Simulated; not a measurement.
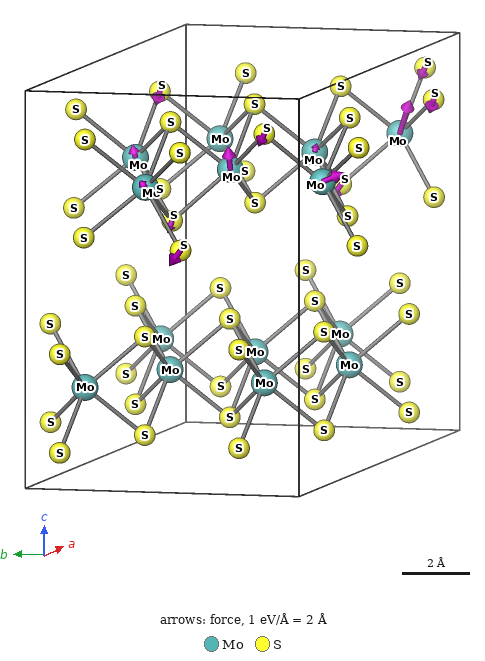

Starting geometry of a defect cell of composition Mo₁₄S₂₇ (cell charge −1) with the computed forces as purple arrows. The picture is a ball-and-stick view of the cell of the calculation, seen from a free direction.

Case: S vacancy (site f), charge -1, atoms relaxed at the host's cell.

Theory: DFT PBEsol, scalar-relativistic, plane waves, PAW. Set-up: plane-wave cutoff 420 eV; k-point mesh 2 × 2 × 2; occupations gaussian; smearing width 0.01 eV; collinear spin; atoms relaxed in a fixed cell; force threshold 0.025 eV/Å; at most 45 steps.

Is this structure relaxed? If not, where do the atoms go?

It isn't relaxed: the largest force vector, on a Mo atom, is 0.72 eV/Å. The final displacements follow the starting forces only in part (cosine between the two patterns 0.45). The atom that moves furthest is a Mo atom (0.061 Å along [1 −1 1]). Largest moves by element: Mo 0.061 Å, S 0.040 Å. The lattice vectors keep their values. Near-neighbour distances that change, for instance: Mo–Mo 3.066 → 3.144 Å, Mo–S 2.385 → 2.356 Å, Mo–Mo 3.042 → 3.015 Å, Mo–S 2.360 → 2.382 Å. Bond angles that change, for instance: Mo–S–Mo 80.9° → 83.5°, S–Mo–S 81.4° → 83.6°. Over 6 accepted moves (8 points after the start) the energy falls by 37.7 meV per cell of the calculation. The largest force component goes from 0.63 to 0.014 eV/Å. The line search rejected the trial step at point 5 of the run, counted from 0. 1 step only repeated the SCF at the same geometry. Cost: 28 min on 4 threads of Arm Neoverse N1 (shared host), peak memory 4.6 GiB.

Limits of the set-up: the periodic images lie only 8.3 Å apart, so the values are limited by the cell's size; the cell is charged, on a uniform background, and energies carry no finite-size correction.
